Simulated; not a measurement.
Geometry relaxation of VSi31 (part 3 of 3)

The same run, continued: VSi31 (defect cell, 32 atoms in the cell); DFT PBEsol, scalar-relativistic, plane waves, PAW, spin-polarised; cutoff 420 eV, 2×2×2 k-mesh, Gaussian smearing of 0.02 eV, collinear spins. The structure derives from a Materials Project entry. It belongs to a series of runs on one base structure; here: V_Si, charge +0, atoms relaxed at the host's cell.

**Output, continued**
```
  k-point 1 ↓: bands = ["-56.9328", "-30.9259", "-30.9259", "-30.9259", "-5.3819", "-4.4123", "-4.3685", "-4.3685", "-4.1395", "-3.5340", "-3.5108", "-3.5108", "-3.3767", "-3.0406", "-2.6137", "-2.5735", "-2.5735", "-2.0612", "-1.4931", "-1.4121", "-1.4121", "-0.9430", "-0.3299", "-0.2858", "-0.2858", "-0.2271", "-0.0837", "-0.0257", "-0.0257", "0.5109", "1.2744", "1.9494", "1.9494", "1.9539", "1.9655", "2.0875", "2.1774", "2.1774", "2.8095", "2.8710", "2.8999", "2.8999", "3.2020", "3.4954", "3.5269", "3.5269", "3.5656", "3.6224", "3.6224", "3.6303", "3.7301", "3.7301", "3.7513", "3.9016", "4.1189", "4.1189", "4.6432", "4.7969", "4.8465", "4.8465", "4.9503", "4.9853", "5.0061", "5.2154", "5.2154", "5.2662", "5.6464", "5.6464", "6.6554", "7.0342", "7.1198", "7.4537", "7.4537", "7.4721", "7.9509", "8.2954", "8.3410", "8.3466", "8.3466", "8.4552", "8.5701", "8.5701", "8.6944", "8.7554", "8.9975", "8.9975", "9.1146", "9.3108", "9.3380", "9.3380", "9.3418", "9.4813", "9.8834", "9.9023", "9.9023", "10.0243", "10.0458", "10.0458", "10.0617", "10.0851", "10.1205", "10.1205"]
--- Relaxed structure (3 steps of the walk, 3 accepted, 0 SCFs on fresh bases) ---
  F+E_penalty+E_count = -22148.39713229 eV   max|allowed force component| = 5.611e-3 eV/Å
  atoms:
    - { symbol: V, position: [0.0, 0.25, 0.0] }
    - { symbol: Si, position: [0.2517653065338136, 0.25000000000000006, 0.7494785369294577] }
    - { symbol: Si, position: [0.0, 0.5017653065338137, 0.7494785369294577] }
    - { symbol: Si, position: [0.5, 0.25, 0.5] }
    - { symbol: Si, position: [0.25052146307054246, 0.5005214630705425, 0.502286769604356] }
    - { symbol: Si, position: [0.0, 0.75, 0.5] }
    - { symbol: Si, position: [0.7494785369294577, 0.25000000000000006, 0.2517653065338136] }
    - { symbol: Si, position: [0.502286769604356, 0.5005214630705425, 0.25052146307054246] }
    - { symbol: Si, position: [0.25052146307054246, 0.752286769604356, 0.25052146307054246] }
    - { symbol: Si, position: [0.0, -0.0005214630705424328, 0.25176530653381357] }
    - { symbol: Si, position: [0.7494785369294577, 0.5017653065338137, 0.0] }
    - { symbol: Si, position: [0.5, 0.75, 0.0] }
    - { symbol: Si, position: [0.25176530653381357, -0.0005214630705424328, 0.0] }
    - { symbol: Si, position: [0.7482346934661865, 0.7477132303956441, 0.7482346934661865] }
    - { symbol: Si, position: [0.49771323039564397, -0.0017653065338135848, 0.7482346934661864] }
    - { symbol: Si, position: [0.7482346934661864, -0.0017653065338135848, 0.49771323039564397] }
    - { symbol: Si, position: [-8.673617379884035e-19, -0.006098247154831629, -8.673617379884035e-19] }
    - { symbol: Si, position: [0.24893438277874558, -0.0006622894921912981, 0.7493377105078087] }
    - { symbol: Si, position: [0.0, 0.24999999999999997, 0.7439017528451684] }
    - { symbol: Si, position: [0.5004033277290632, 0.0010656172212544284, 0.5004033277290632] }
    - { symbol: Si, position: [0.2506622894921913, 0.25000000000000006, 0.49959667227093696] }
    - { symbol: Si, position: [0.0, 0.5006622894921914, 0.49959667227093696] }
    - { symbol: Si, position: [0.7493377105078087, -0.0006622894921912981, 0.24893438277874558] }
    - { symbol: Si, position: [0.49959667227093696, 0.25000000000000006, 0.2506622894921913] }
    - { symbol: Si, position: [0.25609824715483165, 0.5060982471548316, 0.25609824715483165] }
    - { symbol: Si, position: [0.0, 0.749596672270937, 0.2506622894921914] }
    - { symbol: Si, position: [0.7439017528451684, 0.24999999999999997, 0.0] }
    - { symbol: Si, position: [0.49959667227093696, 0.5006622894921914, 2.168404344971009e-19] }
    - { symbol: Si, position: [0.2506622894921914, 0.749596672270937, 0.0] }
    - { symbol: Si, position: [0.7493377105078087, 0.49893438277874563, 0.7493377105078087] }
    - { symbol: Si, position: [0.5004033277290632, 0.7504033277290633, 0.7510656172212545] }
    - { symbol: Si, position: [0.7510656172212545, 0.7504033277290633, 0.5004033277290632] }
--- Löwdin populations: 32 sites ---
  site symbol       q [e]    m [muB]
     0      V     12.2999     1.2015
     1     Si      3.9564     0.0038
     2     Si      3.9564     0.0038
     3     Si      3.9644    -0.0050
     4     Si      3.9564     0.0038
     5     Si      3.9644    -0.0050
     6     Si      3.9564     0.0038
     7     Si      3.9564     0.0038
     8     Si      3.9564     0.0038
     9     Si      3.9564     0.0038
    10     Si      3.9564     0.0038
    11     Si      3.9644    -0.0050
    12     Si      3.9564     0.0038
    13     Si      3.9564     0.0038
    14     Si      3.9564     0.0038
    15     Si      3.9564     0.0038
    16     Si      4.1707    -0.0581
    17     Si      3.9555    -0.0020
    18     Si      4.1707    -0.0581
    19     Si      3.9555    -0.0020
    20     Si      3.9555    -0.0020
    21     Si      3.9555    -0.0020
    22     Si      3.9555    -0.0020
    23     Si      3.9555    -0.0020
    24     Si      4.1707    -0.0581
    25     Si      3.9555    -0.0020
    26     Si      4.1707    -0.0581
    27     Si      3.9555    -0.0020
    28     Si      3.9555    -0.0020
    29     Si      3.9555    -0.0020
    30     Si      3.9555    -0.0020
    31     Si      3.9555    -0.0020
  spilling = 0.008622 (of n_electrons = 137.000000)
```

**Trajectory as extended XYZ (Å, eV, eV/Å), 3 frames, from step=1 to step=3**
```
32
Lattice="-5.4338 -5.4338 5.4338 5.4338 5.4338 5.4338 -5.4338 5.4338 -5.4338" Properties=species:S:1:pos:R:3:forces:R:3 step=1 energy=-22148.31696
V     1.3585    1.3585    1.3585    0.0000   0.0000   0.0000
Si   -4.0754    4.0754   -1.3585   -0.0725  -0.0483   0.0483
Si   -1.3585    6.7923   -1.3585    0.0483   0.0725   0.0483
Si   -4.0754    1.3585    1.3585    0.0000   0.0000   0.0000
Si   -1.3585    4.0754    1.3585   -0.0483   0.0483  -0.0725
Si    1.3585    6.7923    1.3585    0.0000   0.0000   0.0000
Si   -4.0754   -1.3585    4.0754   -0.0725   0.0483  -0.0483
Si   -1.3585    1.3585    4.0754   -0.0483  -0.0725   0.0483
Si    1.3585    4.0754    4.0754    0.0725   0.0483   0.0483
Si   -1.3585    1.3585   -1.3585   -0.0483   0.0725  -0.0483
Si   -1.3585   -1.3585    6.7923    0.0483   0.0483   0.0725
Si    1.3585    1.3585    6.7923    0.0000   0.0000   0.0000
Si   -1.3585   -1.3585    1.3585   -0.0483  -0.0483   0.0725
Si   -4.0754    4.0754    4.0754    0.0725  -0.0483  -0.0483
Si   -6.7923    1.3585   -1.3585    0.0483  -0.0725  -0.0483
Si   -6.7923   -1.3585    1.3585    0.0483  -0.0483  -0.0725
Si    0.0000    0.0000    0.0000   -0.3501  -0.3501  -0.3501
Si   -5.4338    2.7169   -2.7169    0.0320   0.0147  -0.0320
Si   -2.7169    5.4338   -2.7169    0.3501  -0.3501   0.3501
Si   -5.4338    0.0000    0.0000   -0.0147   0.0320   0.0320
Si   -2.7169    2.7169    0.0000    0.0147  -0.0320   0.0320
Si    0.0000    5.4338    0.0000    0.0320  -0.0147   0.0320
Si   -5.4338   -2.7169    2.7169    0.0320  -0.0320   0.0147
Si   -2.7169    0.0000    2.7169    0.0147   0.0320  -0.0320
Si    0.0000    2.7169    2.7169   -0.3501   0.3501   0.3501
Si    2.7169    5.4338    2.7169   -0.0320  -0.0147  -0.0320
Si   -2.7169   -2.7169    5.4338    0.3501   0.3501  -0.3501
Si    0.0000    0.0000    5.4338    0.0320   0.0320  -0.0147
Si    2.7169    2.7169    5.4338   -0.0320  -0.0320  -0.0147
Si   -5.4338    2.7169    2.7169   -0.0147  -0.0320  -0.0320
Si   -2.7169    5.4338    2.7169   -0.0320   0.0320   0.0147
Si   -2.7169    2.7169    5.4338   -0.0320   0.0147   0.0320
32
Lattice="-5.4338 -5.4338 5.4338 5.4338 5.4338 5.4338 -5.4338 5.4338 -5.4338" Properties=species:S:1:pos:R:3:forces:R:3 step=2 energy=-22148.39367
V     1.3585    1.3585    1.3585    0.0000   0.0000   0.0000
Si   -4.0799    4.0640   -1.3470   -0.0036   0.0075  -0.0075
Si   -1.3470    6.7968   -1.3470   -0.0075   0.0036  -0.0075
Si   -4.0754    1.3585    1.3585    0.0000   0.0000   0.0000
Si   -1.3699    4.0868    1.3540    0.0075  -0.0075  -0.0036
Si    1.3585    6.7923    1.3585    0.0000   0.0000   0.0000
Si   -4.0799   -1.3470    4.0640   -0.0036  -0.0075   0.0075
Si   -1.3699    1.3540    4.0868    0.0075  -0.0036  -0.0075
Si    1.3630    4.0868    4.0868    0.0036  -0.0075  -0.0075
Si   -1.3699    1.3630   -1.3699    0.0075   0.0036   0.0075
Si   -1.3470   -1.3470    6.7968   -0.0075  -0.0075   0.0036
Si    1.3585    1.3585    6.7923    0.0000   0.0000   0.0000
Si   -1.3699   -1.3699    1.3630    0.0075   0.0075   0.0036
Si   -4.0709    4.0640    4.0640    0.0036   0.0075   0.0075
Si   -6.7809    1.3540   -1.3699   -0.0075  -0.0036   0.0075
Si   -6.7809   -1.3699    1.3540   -0.0075   0.0075  -0.0036
Si   -0.0264   -0.0264   -0.0264   -0.0751  -0.0751  -0.0751
Si   -5.4288    2.7179   -2.7220    0.0120  -0.0175  -0.0120
Si   -2.6905    5.4074   -2.6905    0.0751  -0.0751   0.0751
Si   -5.4349    0.0051    0.0051    0.0175   0.0120   0.0120
Si   -2.7159    2.7118    0.0051   -0.0175  -0.0120   0.0120
Si    0.0051    5.4328    0.0051    0.0120   0.0175   0.0120
Si   -5.4288   -2.7220    2.7179    0.0120  -0.0120  -0.0175
Si   -2.7159    0.0051    2.7118   -0.0175   0.0120  -0.0120
Si   -0.0264    2.7433    2.7433   -0.0751   0.0751   0.0751
Si    2.7118    5.4328    2.7118   -0.0120   0.0175  -0.0120
Si   -2.6905   -2.6905    5.4074    0.0751   0.0751  -0.0751
Si    0.0051    0.0051    5.4328    0.0120   0.0120   0.0175
Si    2.7118    2.7118    5.4328   -0.0120  -0.0120   0.0175
Si   -5.4349    2.7118    2.7118    0.0175  -0.0120  -0.0120
Si   -2.7220    5.4389    2.7179   -0.0120   0.0120  -0.0175
Si   -2.7220    2.7179    5.4389   -0.0120  -0.0175   0.0120
32
Lattice="-5.4338 -5.4338 5.4338 5.4338 5.4338 5.4338 -5.4338 5.4338 -5.4338" Properties=species:S:1:pos:R:3:forces:R:3 step=3 energy=-22148.39713
V     1.3585    1.3585    1.3585    0.0000   0.0000   0.0000
Si   -4.0821    4.0629   -1.3460    0.0055   0.0050  -0.0050
Si   -1.3460    6.7991   -1.3460   -0.0050  -0.0055  -0.0050
Si   -4.0754    1.3585    1.3585    0.0000   0.0000   0.0000
Si   -1.3709    4.0878    1.3517    0.0050  -0.0050   0.0055
Si    1.3585    6.7923    1.3585    0.0000   0.0000   0.0000
Si   -4.0821   -1.3460    4.0629    0.0055  -0.0050   0.0050
Si   -1.3709    1.3517    4.0878    0.0050   0.0055  -0.0050
Si    1.3652    4.0878    4.0878   -0.0055  -0.0050  -0.0050
Si   -1.3709    1.3652   -1.3709    0.0050  -0.0055   0.0050
Si   -1.3460   -1.3460    6.7991   -0.0050  -0.0050  -0.0055
Si    1.3585    1.3585    6.7923    0.0000   0.0000   0.0000
Si   -1.3709   -1.3709    1.3652    0.0050   0.0050  -0.0055
Si   -4.0686    4.0629    4.0629   -0.0055   0.0050   0.0050
Si   -6.7799    1.3517   -1.3709   -0.0050   0.0055   0.0050
Si   -6.7799   -1.3709    1.3517   -0.0050   0.0050   0.0055
Si   -0.0331   -0.0331   -0.0331   -0.0056  -0.0056  -0.0056
Si   -5.4280    2.7155   -2.7227    0.0016  -0.0018  -0.0016
Si   -2.6838    5.4007   -2.6838    0.0056  -0.0056   0.0056
Si   -5.4324    0.0058    0.0058    0.0018   0.0016   0.0016
Si   -2.7183    2.7111    0.0058   -0.0018  -0.0016   0.0016
Si    0.0058    5.4352    0.0058    0.0016   0.0018   0.0016
Si   -5.4280   -2.7227    2.7155    0.0016  -0.0016  -0.0018
Si   -2.7183    0.0058    2.7111   -0.0018   0.0016  -0.0016
Si   -0.0331    2.7501    2.7501   -0.0056   0.0056   0.0056
Si    2.7111    5.4352    2.7111   -0.0016   0.0018  -0.0016
Si   -2.6838   -2.6838    5.4007    0.0056   0.0056  -0.0056
Si    0.0058    0.0058    5.4352    0.0016   0.0016   0.0018
Si    2.7111    2.7111    5.4352   -0.0016  -0.0016   0.0018
Si   -5.4324    2.7111    2.7111    0.0018  -0.0016  -0.0016
Si   -2.7227    5.4396    2.7155   -0.0016   0.0016  -0.0018
Si   -2.7227    2.7155    5.4396   -0.0016  -0.0018   0.0016
```

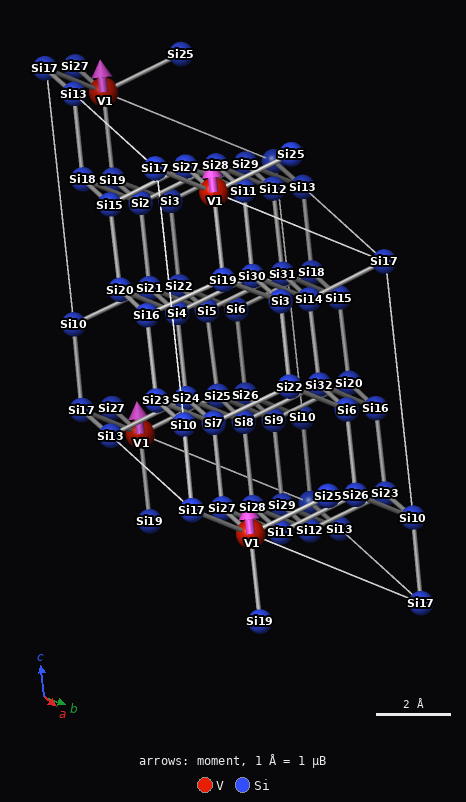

**Figure 1.** Magnetic moments of the sites as pink arrows (ball-and-stick view of the cell of the calculation, seen slightly off an axis; bonded neighbours outside the cell are drawn too; atoms are numbered from 1 in the order of the input); small moments hardly show. The run is collinear, so the axis drawn is arbitrary. Site moments: V1 (0.90 μB). They are counted near the atoms and needn't add up to the moment of the cell.

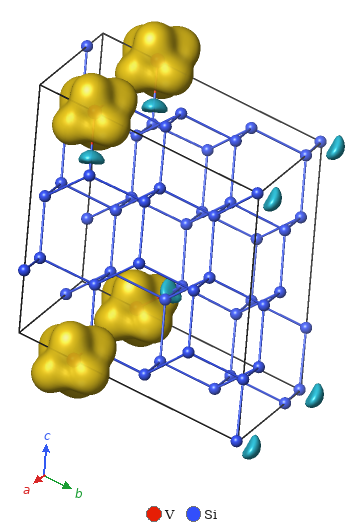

**Figure 2.** Isosurfaces of the spin density at +0.01 (yellow) and −0.01 e/Å³ (cyan), seen slightly off an axis. Sticks mark near contacts. The outline is the calculation cell. The largest spin moments sit on V: +0.9 μB in one cell of 32 atoms: a single local moment. The cell of the calculation (32 atoms) carries 1.0 μB net. In a PAW calculation such maps are meaningful between the atoms, not at the nuclei.

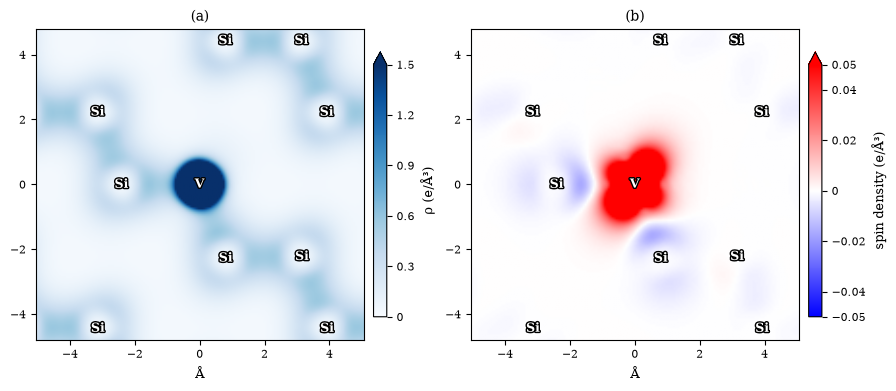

**Figure 3.** (a) valence electron density; (b) spin density (up minus down) on the (100) plane of the calculation cell. Si–Si (2.35 Å): ρ at the midpoint is about 0.55 e/Å³, a local maximum along the line. V–Si (2.41 Å): the density is about 0.54 e/Å³ at the midpoint. Away from the nuclei the density in this plane falls to 0.02 e/Å³ at its lowest. The largest spin moments sit on V: +0.9 μB in one cell of 32 atoms: a single local moment. The cell of the calculation (32 atoms) carries 1.0 μB net.

**Results in brief**

- outcome: converged
- electrons treated: 137
- free energy: −22148.3971 eV
- Fermi energy: 6.012 eV
- gap on the k-point mesh: none (metallic)
- net moment of the cell: 1.00 μB
- integrated absolute moment: 1.46 μB
- final volume: 641.77 Å³
- largest force (length of the vector) at the end: 0.010 eV/Å
- wall time: 22 s (CPU time 2.7 min)
- peak memory: 1.7 GiB

Hardware used: 8 threads of AMD EPYC 7B13 (Zen 3). The machine was shared with other jobs. The program was a development build.
